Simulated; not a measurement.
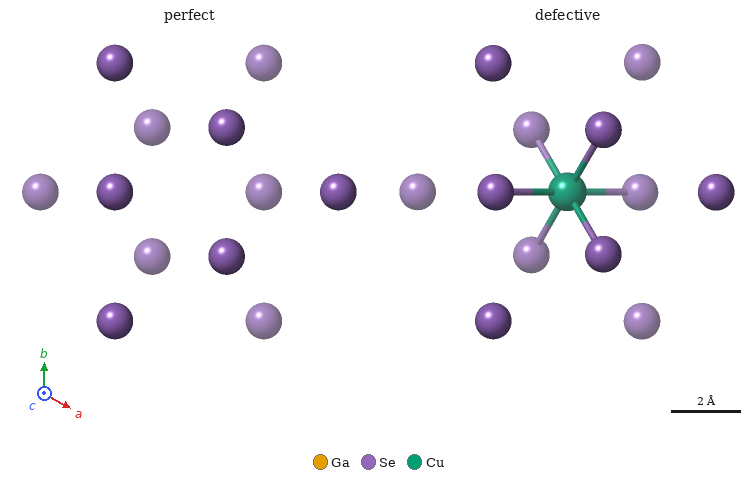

Left: perfect GaSe. Right: the same region with one point defect, after relaxing the atoms in a supercell of 48 sites. The picture is a ball-and-stick view of the atoms within 5.4 Å of one point, in a slice 4.2 Å thick across the line of sight, seen along the c axis.

Level of theory: DFT PBEsol, scalar-relativistic, plane waves, PAW. Set-up: plane-wave cutoff 420 eV; k-point mesh 2 × 2 × 2; occupations gaussian; smearing width 0.01 eV; collinear spin. The cell is small and the k-mesh coarse, so the numbers are rough. A uniform background neutralises the charged cell. The axes drawn are those of the host's conventional cell.

> Which defect is it?

An extra copper atom is put between the host's atoms (an interstitial).

The charge state of the cell is +1.

> What does the relaxation do around it?

The Cu atom starts with 6 Se at 2.75 Å, 1 Ga at 2.86 Å around its place and ends with 6 Se at 2.66 to 2.72 Å, 1 Ga at 2.97 Å. Of the host's atoms, a gallium atom moves furthest from its site, by 0.15 Å. The cell ends without a net magnetic moment.

Wall-clock times, where recorded: PBEsol single point (48 atoms), 3.6 min on 4 threads of Intel Xeon at 2.5 GHz (Skylake/Cascade Lake); PBEsol relaxation (49 atoms), 13 min on 4 threads of virtual AMD Turin (Zen 5). This isn't a like-for-like benchmark. The machines were shared with other jobs. The program was a development build.
